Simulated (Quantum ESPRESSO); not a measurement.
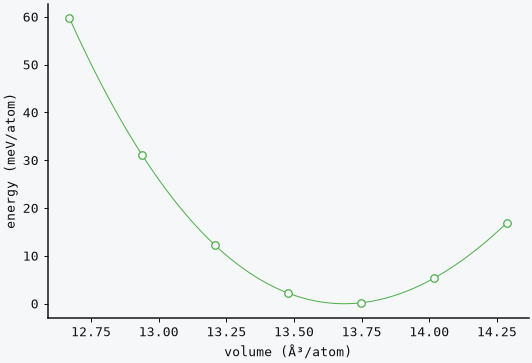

The plot gives the computed energy against volume.

Calculation (Quantum ESPRESSO 7.5): plane-wave DFT, no spin polarisation; energies at scaled volumes of the given cell, shape and fractions fixed, counted from the fit's minimum, third-order Birch-Murnaghan fit. Level: PBE.

Q: For which of these solids was it computed?
A. CuI, P6_3mc (No. 186)
B. As, Pm-3m (No. 221)
C. Si₂W, I4/mmm (No. 139)

A: C, Si₂W: energy from 0.20 meV/atom to 59.75 meV/atom, V0 13.69 Å³/atom, B0 221 GPa. The others give: As, energy from 0.24 meV/atom to 43.09 meV/atom, V0 20.3 Å³/atom, B0 81 GPa; CuI, energy from 0.06 meV/atom to 12.75 meV/atom, V0 28.38 Å³/atom, B0 38.9 GPa.

For CuI, limits of the calculation: the atomic fractions, and in a volume scan the shape, are frozen while scaling, which makes layered, chain and framework solids too stiff.

For Si₂W, limits of the calculation: the atomic fractions, and in a volume scan the shape, are frozen while scaling, which makes layered, chain and framework solids too stiff.

Time and hardware: 3 timed runs behind this (PBE equation of state) took 19 s to 14 min of wall time each, on 1 to 2 threads or MPI ranks of various AMD EPYC, Arm Neoverse and Intel Xeon processors. Launch command of the longest: `OMP_NUM_THREADS=1 pw.x -in pw.in > pw.out`. The hosts were shared with other jobs.
